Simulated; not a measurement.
```
CELL_PARAMETERS angstrom
5.09761 0.00000 -0.00154
0.00000 7.20911 -0.00320
-2.54931 -0.00075 1.70864
ATOMIC_POSITIONS crystal
Ta 0.33333 0.16667 0.00000
Ta 0.66667 0.83333 0.00000
Ta 0.00000 0.50000 0.00000
N 0.00000 0.00000 0.00000
N 0.33333 0.66667 0.00000
N 0.66667 0.33333 0.00000
```

Space group Immm (the run itself found P-1); changed on purpose from its base cell (band edges of the strained film's bulk); computed pressure about 16 GPa in this cell.

These are results of DFT PBE, scalar-relativistic, plane waves, PAW, not measurements.

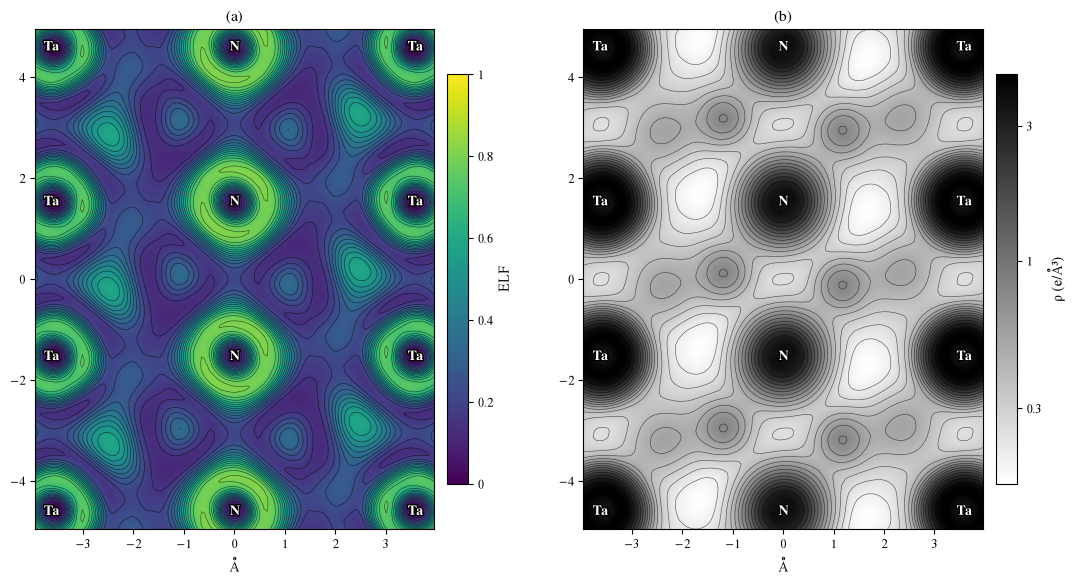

TaN. (a) electron localisation function; (b) valence electron density on the (101̄) plane of the calculation cell.

The density is the valence pseudo-density of a PAW calculation; it isn't the true density close to the nuclei.

**Interpret the plot.**

- The plane passes through Ta and N nuclei.
- Atoms just off the plane (Ta, 0.9 Å away and N, 0.9 Å away) can leave unmarked features too.
- Ta–Ta (3.07 Å): ρ is about 0.25 e/Å³ halfway; the ELF is about 0.20 at the midpoint: no shared electron pair shows on this line.
- Between the atoms the lowest density in this plane is 0.16 e/Å³.
- The features right at Ta lie inside the PAW spheres, where the map follows smoothed inner orbitals and isn't to be read closely.

**Does the calculation make it a metal, or give it a gap?**

It has no gap at the Fermi level in this calculation; for some compounds with open d or f shells that is a failure of the functional, or of the magnetic order tried, and not a property.

The PBE single point behind this (6 atoms in its input) needed 5.3 s (wall time) on 8 threads of Intel Xeon Platinum 8488C (Sapphire Rapids), with a peak memory of 0.91 GiB. Command: `dft run input.yaml --threads 8 --pin off --max-ram 20480MiB --backend cpu --events-out ev --progress --plain --runs-dir out`. The host was shared, so the time is rough. The program was a development build.
